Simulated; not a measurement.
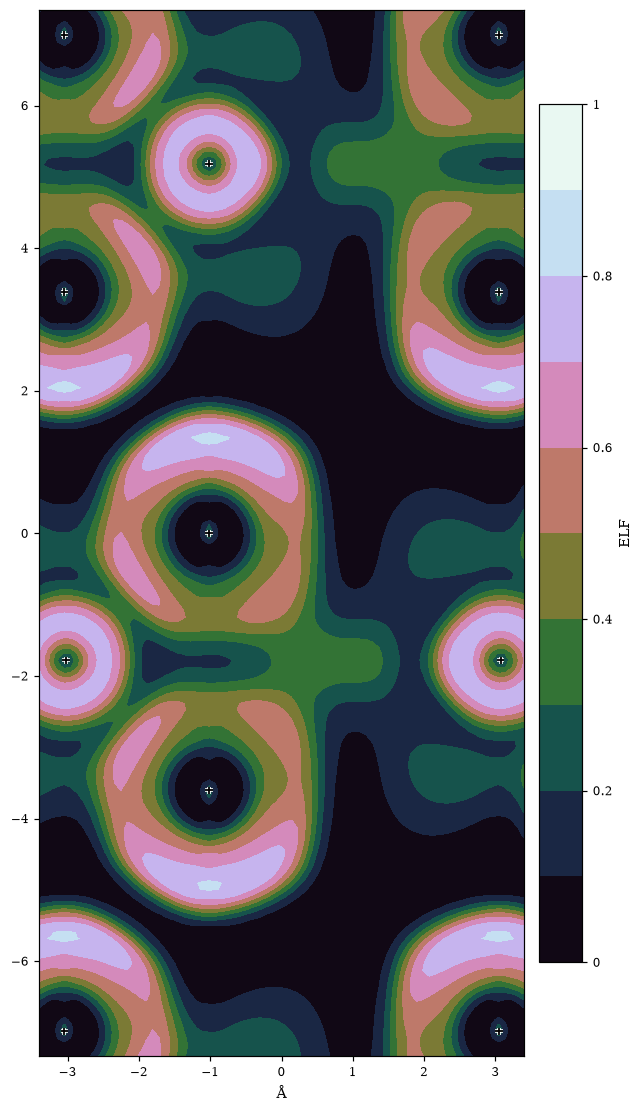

The ELF on a plane through atoms (crosses mark nuclei in the plane).

These are results of DFT r2SCAN, scalar-relativistic, plane waves, PAW, not measurements.

Candidates:
A. Te₂Mo, a = 6.09 Å, b = 3.52 Å, c = 13.97 Å, α = 90.00°, β = 90.00°, γ = 90.00°. Space group P1; changed on purpose from its base cell (atom 5 (Mo) moved -0.033 A along Cartesian [1 1 1]); not relaxed (largest force 0.6 eV/Å); computed pressure about 2 GPa in this cell; computed without spin polarisation.
B. TiO₂, a = 3.78 Å, b = 3.78 Å, c = 9.51 Å, α = 90.00°, β = 90.00°, γ = 90.00°. Space group I4₁/amd; computed without spin polarisation.

Question: Which candidate gave the map?

Answer: Candidate A: Te₂Mo on the (010) plane of the standardised cell, which holds Te and Mo. Te–Mo (2.68 Å): the ELF is about 0.55 at the midpoint. Te–Mo (2.72 Å): the ELF is about 0.55 at the midpoint.

Time and hardware: of two timed runs behind this (r2SCAN single point; inputs of 6 atoms), the shorter took 30 s of wall time and the longer 3.9 min, on 2 threads of Intel Xeon at 2.5 GHz (Skylake/Cascade Lake). The hosts were shared, and the program was a development build.
